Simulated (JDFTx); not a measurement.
**Energy of AsP along an even scaling of the cell**

System: AsP (2 atoms in the cell).
Method: Kohn-Sham DFT of a periodic cell, PBE, PseudoDojo-SR-PBE-0.5-standard, no spin polarisation (JDFTx 1.7.0 (patched build)).

The 7 runs differ only in the geometry, by an even scaling of the cell at fixed fractional positions. The structure derives from a Materials Project entry.

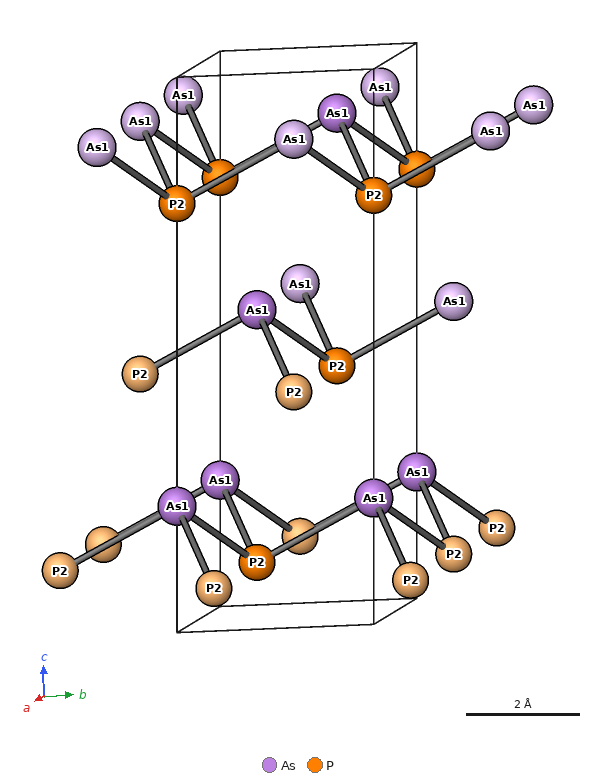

Figure 1. The structure of run 4 (ball-and-stick view of the cell 3 times as large as that of the calculation, set on its symmetry axes, seen slightly off an axis; neighbours outside the cell are drawn fainter; atoms are numbered from 1 in the order of the input).

### Input of run 4
```
lattice \
    3.4820702357    -3.4820702357     0.0000000000 \
    2.0103741879     2.0103741879    -4.0207483759 \
    6.2857480613     6.2857480613     6.2857480613
coords-type Lattice
ion As     0.7725230000     0.7725230000     0.7725230000 1
ion P      0.2274770000     0.2274770000     0.2274770000 1

ion-species pseudo/As.upf
ion-species pseudo/P.upf
elec-cutoff 42 336
elec-ex-corr gga-PBE
kpoint-folding 9 9 9
elec-smearing Fermi 0.0018374661
elec-n-bands 16
electronic-SCF nIterations 100 energyDiffThreshold 1e-09
electronic-minimize nIterations 30 energyDiffThreshold 1e-7
forces-output-coords Cartesian

dump-name run.$VAR
dump End Ecomponents EigStats BandEigs Kpoints Forces Stress
```

Command:
```bash
jdftx -c 1 -i AsP.in -o AsP.out
```

Lattice vectors (Å) and fractional positions of run 4:
```
   1.842632    1.063844    3.326275
  -1.842632    1.063844    3.326275
   0.000000   -2.127688    3.326275
As  0.772523  0.772523  0.772523
P   0.227477  0.227477  0.227477
```

Run 3 differs from it as follows:
```diff
-    3.4820702357    -3.4820702357     0.0000000000 \
-    2.0103741879     2.0103741879    -4.0207483759 \
-    6.2857480613     6.2857480613     6.2857480613
+    3.4586999326    -3.4586999326     0.0000000000 \
+    1.9968813372     1.9968813372    -3.9937626743 \
+    6.2435605616     6.2435605616     6.2435605616
```

### Results, with one run withheld

| run | volume per atom (Å³) | free energy per atom, from the lowest run given (meV) | pressure (GPa) | gap on the mesh (eV) |
| --- | --- | --- | --- | --- |
| 1 | 18.388 | 16.66 | 5.11 | 0.00 |
| 2 | 18.779 | 6.64 | 3.12 | 0.00 |
| 3 | 19.170 | ? | ? | ? |
| 4 | 19.561 | 0.00 | −0.30 | 0.00 |
| 5 | 19.952 | 2.52 | −1.76 | 0.02 |
| 6 | 20.344 | 8.45 | −3.09 | 0.07 |
| 7 | 20.735 | 17.46 | −4.29 | 0.11 |

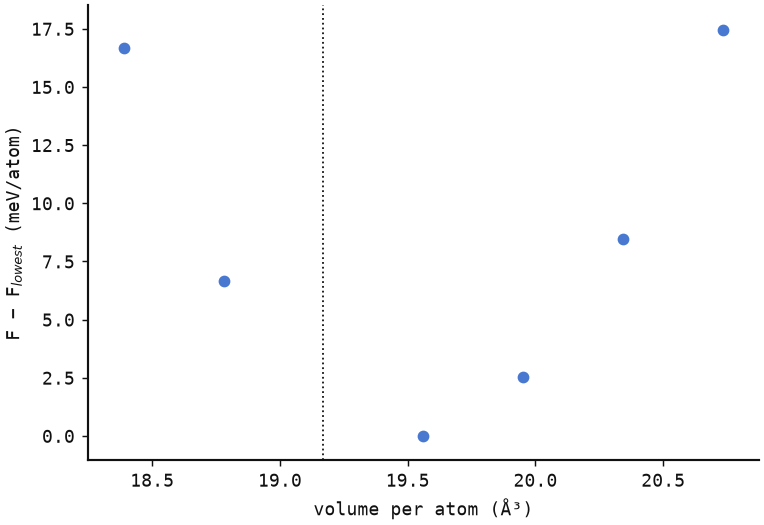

Figure 2. Free energy per atom of the runs given; the dotted line marks run 3.

What should run 3 give?

A cubic polynomial in V^(−2/3) (the Birch–Murnaghan form), fitted to the 6 runs given, misses them by at most 0.01 meV per atom. With x = V^(−2/3) − 0.13757 Å⁻², it reads F = 0.080779 − 578.14 x + 5.6112e+05 x² + 1.0418e+05 x³ (meV per atom). At run 3 it gives 1.24 meV per atom, and the run itself gives 1.24. The slope of the fit gives a pressure −dF/dV of 1.33 GPa there, and the run prints 1.32 GPa. The fit has its minimum at 19.489 Å³ per atom, where V d²F/dV² gives 78.2 GPa. Cell shape and fractional positions are held, so this is the stiffness under even scaling; the relaxed bulk modulus wasn't computed. The gap on the mesh lies between 0.00 eV (run 1) and 0.11 eV (run 7); run 3 has 0.00 eV. These are gaps of this functional on this mesh, which can miss the band edges; they aren't the measured gap.

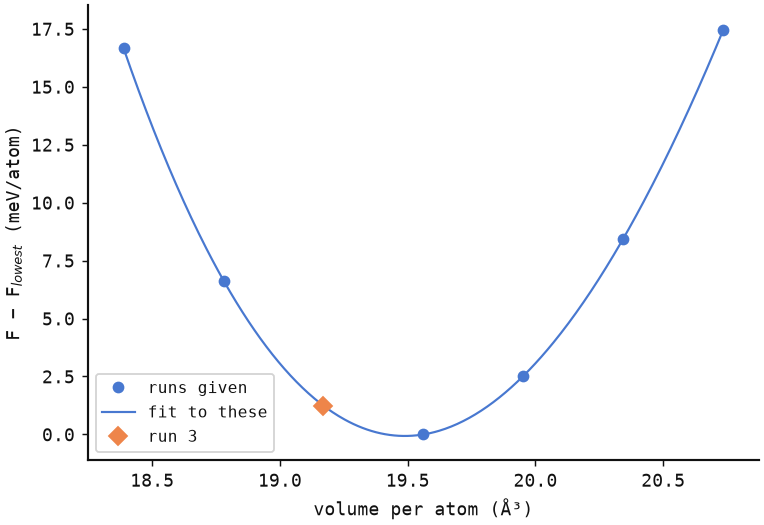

Figure 3. The fit and the withheld run.

### Some lines of the output (run 3)
```
[...]
unit cell volume = 258.731
     Etot =     -102.5451695449273188
        F =     -102.5452163009488373
	HOMO-LUMO gap: +0.003226
	Optical gap  : +0.014055 at state 4 ( [ +0.000000 +0.000000 +0.444444 ] spin 0 )
```

Run times: 7 timed runs behind this (PBE equation of state; inputs of 2 atoms) needed 6.2 to 6.6 min of wall time each (median 6.5 min), on one thread of Arm Neoverse V1. The hosts were shared, so the times are rough.
